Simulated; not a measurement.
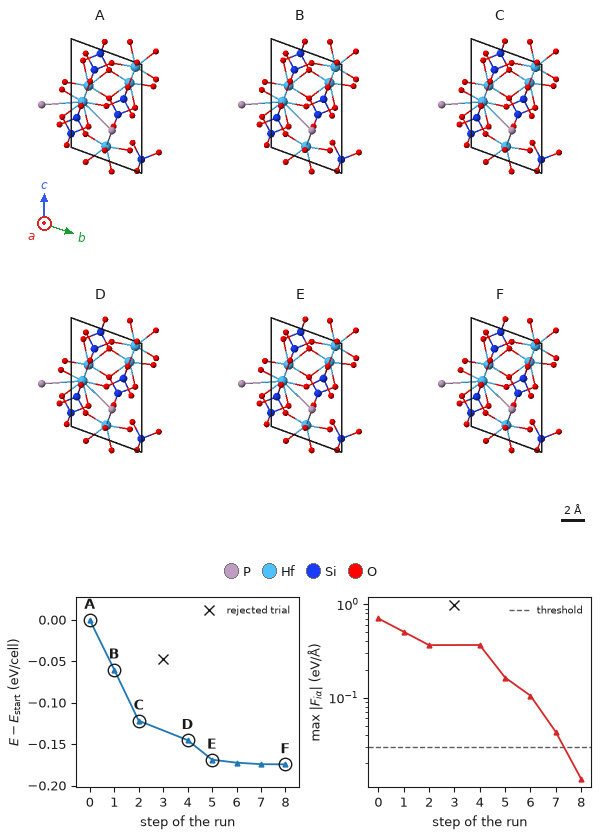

Frames of a relaxation of a defect cell of composition Hf₅Si₆PO₂₄ (cell charge +1), marked on the history of the run. A ball-and-stick model of the cell of the calculation (origin shifted), seen along the a axis.

Level of theory: DFT PBEsol, scalar-relativistic, plane waves, PAW. Set-up: plane-wave cutoff 420 eV; k-point mesh 2 × 2 × 2; occupations gaussian; smearing width 0.02 eV; no spin polarisation; atoms relaxed in a fixed cell; force threshold 0.03 eV/Å; at most 40 steps.

Describe the path.

Answer. The largest moves, 0.17 Å, are those of O atoms. By element the largest moves are O 0.17 Å, Si 0.05 Å, Hf 0.03 Å. P stays in place. The cell doesn't change. Among the contacts that change: Hf–O 2.113 → 2.155 Å, Hf–O 2.267 → 2.304 Å, O–Si 1.633 → 1.667 Å, O–Si 1.657 → 1.672 Å. Among the angles between lasting bonds that change: O–Si–O 95.7° → 87.2°, Hf–O–Si 147.9° → 140.1°, O–Si–O 116.8° → 119.0°. Over 7 accepted moves (8 points after the start) the energy falls by 0.174 eV per cell of the calculation. The largest force component goes from 0.7 to 0.014 eV/Å. The line search rejected the trial step at point 3 of the run, counted from 0. From step 0 to 1: O atoms move most (0.03 Å), energy −60.0 meV per cell of the calculation. From step 1 to 2: O atoms move most (0.04 Å), energy −61.7 meV per cell of the calculation. From step 2 to 4: O atoms move most (0.07 Å), energy −23.4 meV per cell of the calculation. From step 4 to 5: energy −23.6 meV per cell of the calculation. From step 5 to 8: O atoms move most (0.02 Å), energy −5.6 meV per cell of the calculation.

```tsv
step	E − E(0), meV/atom	largest force component, eV/Å	note
0	0.00	0.7046	
1	-1.67	0.5081	
2	-3.38	0.3652	
3	-1.31	0.9714	rejected
4	-4.03	0.3663	
5	-4.69	0.1644	
6	-4.79	0.1052	
7	-4.84	0.0431	
8	-4.84	0.0135
```

Limits of the set-up: the periodic images lie only 6.6 Å apart, so the values are limited by the cell's size; the cell is charged, on a uniform background, and energies carry no finite-size correction.

Cost: the PBEsol relaxation behind this (36 atoms in its input) took 39 s of wall time on 8 threads of Arm Neoverse V1, with a peak memory of 1.6 GiB. Command: `dft run input.yaml --threads 8 --pin off --max-ram 16384MiB --backend cpu --events-out ev --progress --plain --runs-dir out`. The host was shared, so the time is rough. The program was a development build.
